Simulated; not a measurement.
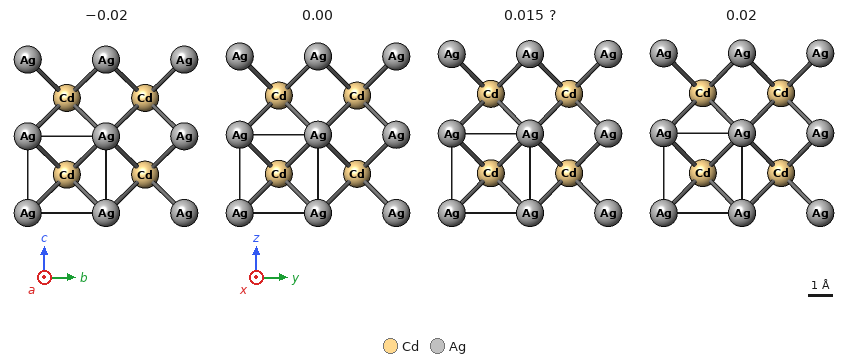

Solid CdAg (Pm-3m): the cell is strained along z alone, with the atoms kept at their fractional coordinates. x, y and z are the Cartesian axes of the input. A ball-and-stick model of the cell of the calculation, repeated 2 × 2 × 2 with one cell outlined, seen along the a axis.

Method: DFT PBEsol, scalar-relativistic, plane waves, PAW. (plane-wave cutoff 420 eV; k-point mesh 14 × 14 × 14; occupations gaussian; smearing width 0.15 eV; no spin polarisation). Energies (free energies at the smearing named) are counted from the cell as listed in its source, which wasn't relaxed.

```json
{"strain": "−0.0200", "E − E(ref) (meV/atom)": "−1.9"}
{"strain": "−0.0150", "E − E(ref) (meV/atom)": "−1.9"}
{"strain": "−0.0100", "E − E(ref) (meV/atom)": "−1.6"}
{"strain": "−0.0050", "E − E(ref) (meV/atom)": "−0.9"}
{"strain": "0.0000", "E − E(ref) (meV/atom)": "0.0"}
{"strain": "0.0050", "E − E(ref) (meV/atom)": "1.2"}
{"strain": "0.0100", "E − E(ref) (meV/atom)": "2.6"}
{"strain": "0.0150", "E − E(ref) (meV/atom)": "?"}
{"strain": "0.0175", "E − E(ref) (meV/atom)": "5.1"}
{"strain": "0.0200", "E − E(ref) (meV/atom)": "6.1"}
```

One row is withheld. What is its energy?

Answer. A straight line between the two neighbours gives 4.3 meV/atom. A cubic through the four nearest rows (0.0050, 0.0100, 0.0175, 0.0200) gives, with Lagrange weights, (−0.0667)(1.2) + (0.3333)(2.6) + (1.0667)(5.1) + (−0.3333)(6.1) = 4.2 meV/atom. The calculation gives 4.2 meV/atom, so the cubic is right to the digits shown and the straight line 0.1 meV/atom too high.

The whole profile:

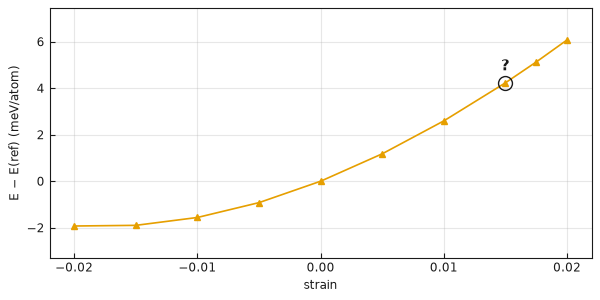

Time and hardware: 9 of the runs behind this (PBEsol single point; inputs of 2 atoms) needed 5.8 to 11 s of wall time each (median 11 s), on one thread of Arm Neoverse V1. Launch command: `dft run input.yaml --threads 1 --pin off --max-ram 2560MiB --backend cpu --events-out ev --progress --plain --runs-dir out`. The hosts were shared with other jobs. The program was a development build.
